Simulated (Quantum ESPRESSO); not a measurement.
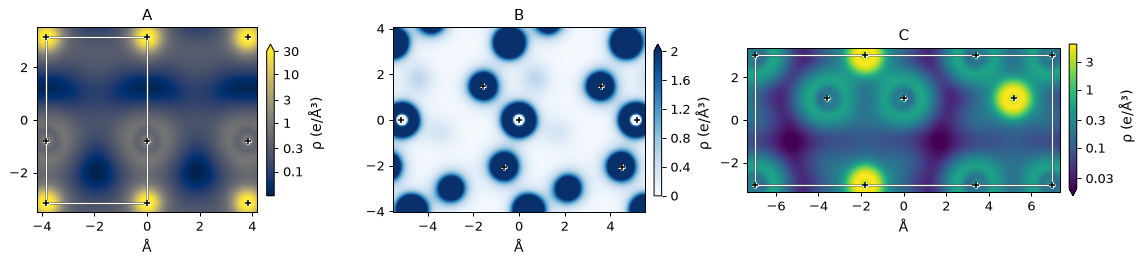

The valence pseudo-density of 3 systems, each on a plane through atoms (crosses mark nuclei in the plane).

These are results of Kohn-Sham DFT of a periodic cell, PBE, SSSP 1.3 efficiency PBE (Quantum ESPRESSO), not measurements.

System 1: GaP, the (100) plane of the conventional cell. Space group P6₃mc; a structure from a database of computed crystals, not necessarily the ambient phase; computed pressure about 2 GPa in this cell.

```cif
data_structure
_symmetry_space_group_name_H-M 'P 1'
_symmetry_Int_Tables_number 1
_cell_length_a 3.8417
_cell_length_b 3.8417
_cell_length_c 6.3329
_cell_angle_alpha 90.000
_cell_angle_beta 90.000
_cell_angle_gamma 120.000
_cell_volume 80.94
loop_
_atom_site_label
_atom_site_type_symbol
_atom_site_fract_x
_atom_site_fract_y
_atom_site_fract_z
_atom_site_occupancy
Ga1 Ga 0.33333 0.66667 0.00005 1
Ga2 Ga 0.66667 0.33333 0.50005 1
P1 P 0.33333 0.66667 0.37395 1
P2 P 0.66667 0.33333 0.87395 1
```

System 2: Te$_{2}$Mo, the (110) plane of the conventional cell. Space group P6₃/mmc; computed pressure about 4 GPa in this cell.

```xyz
6
Lattice="3.5182 0.0000 0.0000 -1.7591 3.0469 0.0000 0.0000 0.0000 13.9736" Properties=species:S:1:pos:R:3 pbc="T T T"
Te    1.7591    1.0156    5.2960
Te    0.0000    2.0312   12.2828
Te    1.7591    1.0156    1.6908
Te    0.0000    2.0312    8.6776
Mo    1.7591    1.0156   10.4802
Mo    0.0000    2.0312    3.4934
```

System 3: ZrO$_{2}$, the (011̄) plane of the conventional cell. Space group P2₁/c; computed pressure about 4 GPa in this cell.

Q: Which map belongs to which system?

A: Panel A is system 1, GaP: the plane holds Ga and P. Ga–P (2.37 Å): the density is about 0.54 e/Å³ at the midpoint. Panel B is system 3, ZrO$_{2}$: the plane holds Zr and O. Zr–O (2.15 Å): ρ is about 0.59 e/Å³ halfway. Panel C is system 2, Te$_{2}$Mo: the plane holds Te and Mo. Te–Mo (2.72 Å): ρ at the midpoint is about 0.45 e/Å³.

Run times: 3 timed runs behind this (PBE single point; inputs of 4 to 12 atoms) took 61 s to 2.4 min of wall time each, on 1 to 2 threads or MPI ranks of Arm Neoverse V1 or Intel Xeon 6975P-C (Granite Rapids). The hosts were shared with other jobs. Quantum ESPRESSO was version 7.5.
